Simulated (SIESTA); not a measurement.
# Energy of AgCl along an even scaling of the cell

System: AgCl (Fm-3m, 2 atoms in the cell).
Method: Kohn-Sham DFT of a periodic cell, PBEsol, PseudoDojo 0.4 standard, converted to PSML, no spin polarisation (SIESTA 5.4.2).

The 7 runs differ only in the geometry, by an even scaling of the cell at fixed fractional positions. The structure derives from an entry of the Crystallography Open Database.

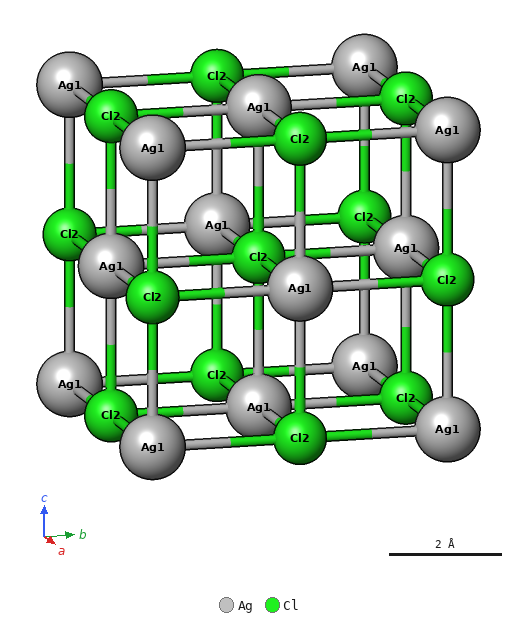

Figure 1. The structure of run 4 (ball-and-stick view of the cell 4 times as large as that of the calculation, set on its symmetry axes, seen slightly off an axis; atoms are numbered from 1 in the order of the input). An atom can appear more than once, as a periodic image.

**Input of run 4**
```
SystemName                      Chlorargyrite
SystemLabel                     AgCl
NumberOfSpecies                 2
NumberOfAtoms                   2
%block ChemicalSpeciesLabel
  1  47 Ag
  2  17 Cl
%endblock ChemicalSpeciesLabel

LatticeConstant                 1.0 Ang
%block LatticeVectors
     0.0000000000     2.7350000000     2.7350000000
     2.7350000000     0.0000000000     2.7350000000
     2.7350000000     2.7350000000     0.0000000000
%endblock LatticeVectors
AtomicCoordinatesFormat         Fractional
%block AtomicCoordinatesAndAtomicSpecies
     0.0000000000     0.0000000000     0.0000000000  1  Ag
     0.5000000000     0.5000000000     0.5000000000  2  Cl
%endblock AtomicCoordinatesAndAtomicSpecies

%block kgrid.MonkhorstPack
    8   0   0  0.0
    0   8   0  0.0
    0   0   8  0.0
%endblock kgrid.MonkhorstPack
XC.Functional                   GGA
XC.Authors                      PBEsol
PAO.BasisSize                   DZP
PAO.EnergyShift                 0.003 Ry
Mesh.Cutoff                     800 Ry
OccupationFunction              FD
ElectronicTemperature           0.05 eV
MaxSCFIterations                120
SCF.MustConverge                false
SCF.Mixer.Method                Pulay
SCF.Mixer.Weight                0.25
SCF.Mixer.History               8
SCF.DM.Tolerance                5.0e-05
SCF.H.Tolerance                 1.0e-03 eV
WriteForces                     true
Charge.Mulliken                 end
Charge.Hirshfeld                end
Charge.Voronoi                  end
SaveRho                         true
SaveElectrostaticPotential      true
%block PAO.Basis
  Ag 5
  n=4 0 2
    2.721 0.000
  n=5 0 2
    7.906 0.000
  n=4 1 2
    3.101 0.000
  n=5 1 1
    7.906
  n=4 2 2
    5.119 0.000
%endblock PAO.Basis
```

Command:
```bash
siesta < AgCl.fdf > AgCl.out 2>&1
```

Run 2 has the same physical settings and fractional positions; its lattice vectors (Å) are:
```
   0.000000    2.698036    2.698036
   2.698036    0.000000    2.698036
   2.698036    2.698036    0.000000
```

**Results, with one run withheld**

```csv
run,volume per atom (Å³),"free energy per atom, from the lowest run given (meV)",pressure (GPa),gap on the mesh (eV)
1,19.231,11.63,3.77,0.97
2,19.640,?,?,?
3,20.049,0.40,0.75,0.97
4,20.458,0.00,−0.42,0.97
5,20.868,2.76,−1.54,0.97
6,21.277,7.94,−2.48,0.97
7,21.686,15.44,−3.37,0.97
```

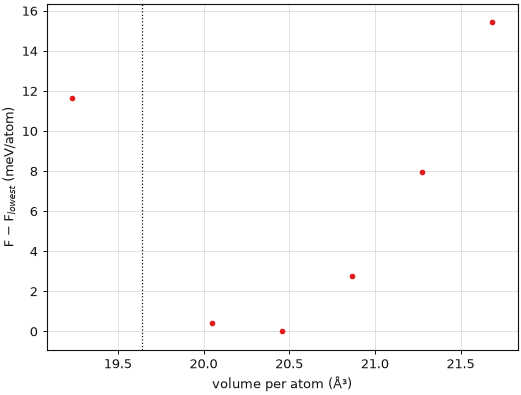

Figure 2. Free energy per atom of the runs given; the dotted line marks run 2.

Fit the runs given and predict run 2.

A cubic polynomial in V^(−2/3) (the Birch–Murnaghan form), fitted to the 6 runs given, misses them by at most 0.06 meV per atom. With x = V^(−2/3) − 0.13321 Å⁻², it reads F = 0.49713 − 1140.8 x + 4.6742e+05 x² + 2.9779e+06 x³ (meV per atom). At run 2 it gives 4.07 meV per atom, and the run itself gives 4.06. The slope of the fit gives a pressure −dF/dV of 2.17 GPa there, and the run prints 2.14 GPa. The fit has its minimum at 20.292 Å³ per atom, where V d²F/dV² gives 60.6 GPa: the bulk modulus at this level, since symmetry fixes the shape and the positions.

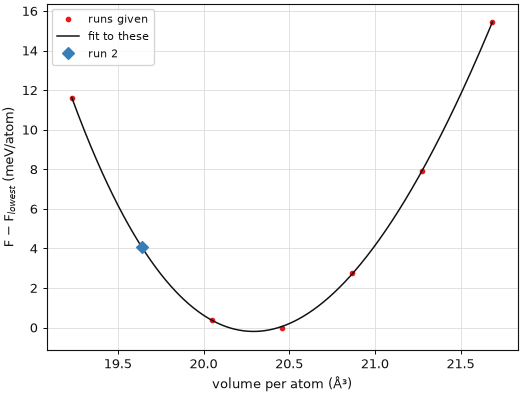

Figure 3. The fit and the withheld run.

**Some lines of the output (run 2)**
```
[...]
outcell: Cell volume (Ang**3)        :     39.2802
stepf: Fermi-Dirac step function
siesta: Etot    =     -4658.768391
siesta: FreeEng =     -4658.769330
        iscf     Eharris(eV)        E_KS(eV)     FreeEng(eV)     dDmax    Ef(eV) dHmax(eV)
siesta: E_KS(eV) =            -4660.3385
siesta: E_KS - E_eggbox =     -4660.3385
siesta: Etot    =     -4660.338452
siesta: FreeEng =     -4660.338453
siesta:         Fermi =      -4.156901
siesta: Cell volume =         39.280158 Ang**3
    Orbital volume contribution        =           1.501865 eV
```

Notes: Points of doubt noted for this run: mulliken charges of long orbitals. With a small basis of atomic orbitals these values can differ much from converged plane-wave results.

Run times: 7 timed runs behind this (PBEsol single point; inputs of 2 atoms) took 35 to 42 s of wall time each (median 39 s), on one thread of Intel Xeon Platinum 8259CL (Skylake/Cascade Lake). The hosts were shared with other jobs.
